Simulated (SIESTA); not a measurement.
# Ge: 7 runs along one coordinate

System: Ge (Imma, 2 atoms in the cell).
Method: Kohn-Sham DFT of a periodic cell, LDA, PseudoDojo 0.4 standard, converted to PSML, no spin polarisation (SIESTA 5.4.2).

The 7 runs differ only in the geometry, by an even scaling of the cell at fixed fractional positions. The structure derives from a Materials Project entry.

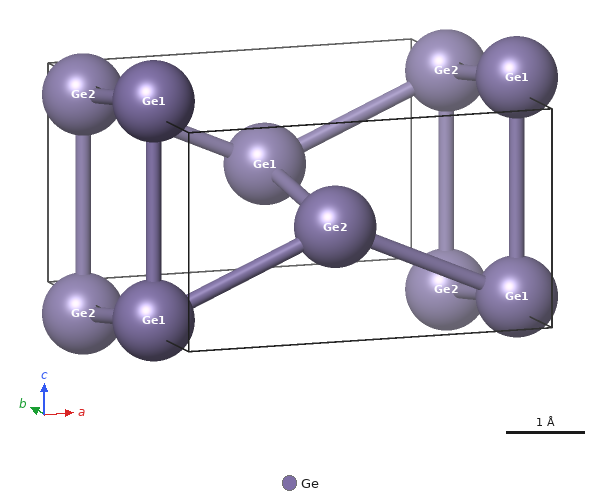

Figure 1. The structure of run 4 (ball-and-stick view of the cell 2 times as large as that of the calculation, set on its symmetry axes, seen slightly off an axis; atoms are numbered from 1 in the order of the input).

**Input of run 4**
```
SystemName                      Ge
SystemLabel                     Ge
NumberOfSpecies                 1
NumberOfAtoms                   2
%block ChemicalSpeciesLabel
  1  32 Ge
%endblock ChemicalSpeciesLabel

LatticeConstant                 1.0 Ang
%block LatticeVectors
    -2.4958980000     2.6508630000     1.4369470000
     2.4958980000    -2.6508630000     1.4369470000
     2.4958980000     2.6508630000    -1.4369470000
%endblock LatticeVectors
AtomicCoordinatesFormat         Fractional
%block AtomicCoordinatesAndAtomicSpecies
     0.3140570000     0.0640570000     0.2500000000  1  Ge
     0.6859430000     0.9359430000     0.7500000000  1  Ge
%endblock AtomicCoordinatesAndAtomicSpecies

%block kgrid.MonkhorstPack
   11   0   0  0.0
    0  11   0  0.0
    0   0  11  0.0
%endblock kgrid.MonkhorstPack
XC.Functional                   LDA
XC.Authors                      PW92
PAO.BasisSize                   DZP
PAO.EnergyShift                 0.003 Ry
Mesh.Cutoff                     800 Ry
OccupationFunction              FD
ElectronicTemperature           0.05 eV
MaxSCFIterations                120
SCF.MustConverge                false
SCF.Mixer.Method                Pulay
SCF.Mixer.Weight                0.25
SCF.Mixer.History               8
SCF.DM.Tolerance                5.0e-05
SCF.H.Tolerance                 1.0e-03 eV
WriteForces                     true
Charge.Mulliken                 end
%block PAO.Basis
  Ge 4
  n=4 0 2
    5.960 0.000
  n=4 1 2
    8.098 0.000
  n=3 2 2
    3.189 0.000
  n=4 2 1
    8.098
%endblock PAO.Basis
```

Command:
```bash
siesta < Ge.fdf > Ge.out 2>&1
```

Lattice vectors (Å) and fractional positions of run 4:
```
  -2.495898    2.650863    1.436947
   2.495898   -2.650863    1.436947
   2.495898    2.650863   -1.436947
Ge  0.314057  0.064057  0.250000
Ge  0.685943  0.935943  0.750000
```

Run 6 differs from it as follows:
```diff
-    -2.4958980000     2.6508630000     1.4369470000
-     2.4958980000    -2.6508630000     1.4369470000
-     2.4958980000     2.6508630000    -1.4369470000
+    -2.5287425297     2.6857467767     1.4558563658
+     2.5287425297    -2.6857467767     1.4558563658
+     2.5287425297     2.6857467767    -1.4558563658
```

**Results, with one run withheld**

| run | volume per atom (Å³) | free energy per atom, from the lowest run given (meV) | pressure (GPa) |
| --- | --- | --- | --- |
| 1 | 17.874 | 2.34 | 1.85 |
| 2 | 18.254 | 0.00 | 0.17 |
| 3 | 18.634 | 1.42 | −1.33 |
| 4 | 19.014 | 6.18 | −2.65 |
| 5 | 19.395 | 13.91 | −3.82 |
| 6 | 19.775 | ? | ? |
| 7 | 20.155 | 36.87 | −5.76 |

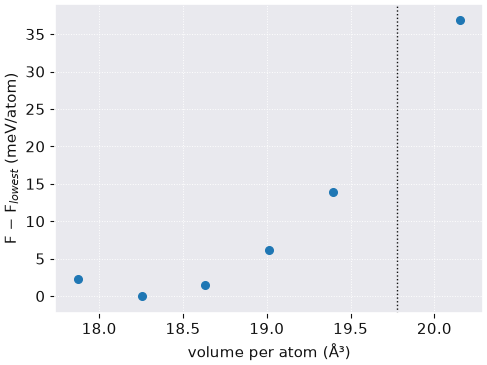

Figure 2. Free energy per atom of the runs given; the dotted line marks run 6.

What should run 6 give?

A cubic polynomial in V^(−2/3) (the Birch–Murnaghan form), fitted to the 6 runs given, misses them by under 0.01 meV per atom. With x = V^(−2/3) − 0.14112 Å⁻², it reads F = 3.9188 − 2688 x + 4.5438e+05 x² + 1.4071e+06 x³ (meV per atom). At run 6 it gives 24.24 meV per atom, and the run itself gives 24.25. The slope of the fit gives a pressure −dF/dV of −4.86 GPa there, and the run prints −4.85 GPa. The fit has its minimum at 18.293 Å³ per atom, where V d²F/dV² gives 75.4 GPa. Cell shape and fractional positions are held, so this is the stiffness under even scaling; the relaxed bulk modulus wasn't computed.

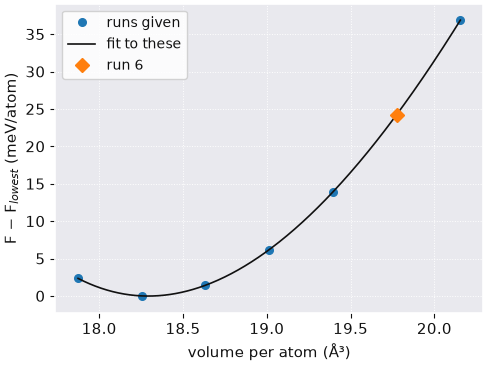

Figure 3. The fit and the withheld run.

**Some lines of the output (run 6)**
```
[...]
outcell: Cell volume (Ang**3)        :     39.5502
stepf: Fermi-Dirac step function
siesta: Etot    =     -4855.144299
siesta: FreeEng =     -4855.151511
        iscf     Eharris(eV)        E_KS(eV)     FreeEng(eV)     dDmax    Ef(eV) dHmax(eV)
siesta: E_KS(eV) =            -4855.1927
siesta: E_KS - E_eggbox =     -4855.1927
siesta: Etot    =     -4855.192665
siesta: FreeEng =     -4855.199908
siesta:         Fermi =      -5.042945
siesta: Cell volume =         39.550156 Ang**3
    Orbital volume contribution        =           2.384401 eV
```

Notes: Points of doubt noted for this run: mulliken charges of long orbitals. With a small basis of atomic orbitals these values can differ much from converged plane-wave results.

Cost: 7 timed runs behind this (LDA single point; inputs of 2 atoms) needed 3.3 to 4 min of wall time each (median 3.7 min), on one thread of AMD EPYC 7R43 (Zen 3). The hosts were shared with other jobs.
